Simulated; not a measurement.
Consider NaZn$_{24}$O$_{24}$ (cell charge +1, with a compensating background) (cell with a defect).

NaZn$_{24}$O$_{24}$ (cell charge +1, with a compensating background) (cell with a defect), 49 atoms, a = 8.43 Å, b = 8.43 Å, c = 8.43 Å, α = 84.74°, β = 84.74°, γ = 84.74°.

Theory: DFT PBE, scalar-relativistic, plane waves, PAW.

Q: What will maps of the valence pseudo-density and electron localisation function show?

A: Zn–O (1.97 Å): ρ is about 0.61 e/Å³ halfway; the ELF peaks at about 0.85 in the valence shell of O, 0.6 Å from its nucleus, and is about 0.25 at the midpoint; no shared electron pair shows on this line.
Zn–O (2.00 Å): ρ is about 0.56 e/Å³ halfway; the ELF peaks at about 0.85 in the valence shell of O, 0.6 Å from its nucleus, and is about 0.25 at the midpoint (no shared electron pair shows on this line).

Q: Does the calculation give a band gap?

A: It is gapped, with a Kohn–Sham gap of 2.0 eV on the k-point mesh (the band edges may lie off the mesh, which would make the gap smaller).

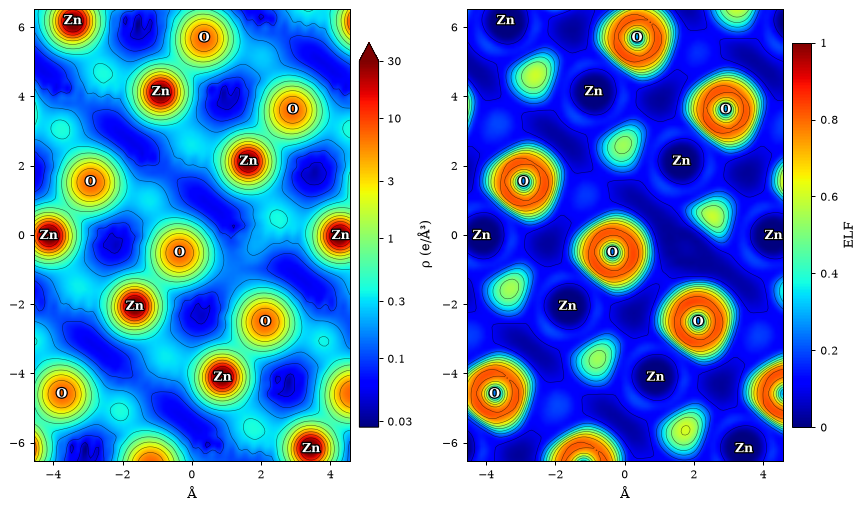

Computed valence pseudo-density and electron localisation function on the (011̄) plane of the calculation cell, in this order. Atoms just off the plane (Zn, 0.9 Å away, O, 0.9 Å away and Na, 0.9 Å away) can leave unmarked features too.

Core electrons are frozen (PAW), and the valence fields are smoothed inside the atomic spheres.

Cost: a run of the PBE relaxation behind this (49 atoms in its input) needed 80 s (wall time) on 4 threads of Arm Neoverse V1, with a peak memory of 1.8 GiB. The command was `dft run input.yaml --threads 4 --pin off --max-ram 6144MiB --backend cpu --events-out ev --progress --plain --runs-dir out`. The host was shared with other jobs. The program was a development build.
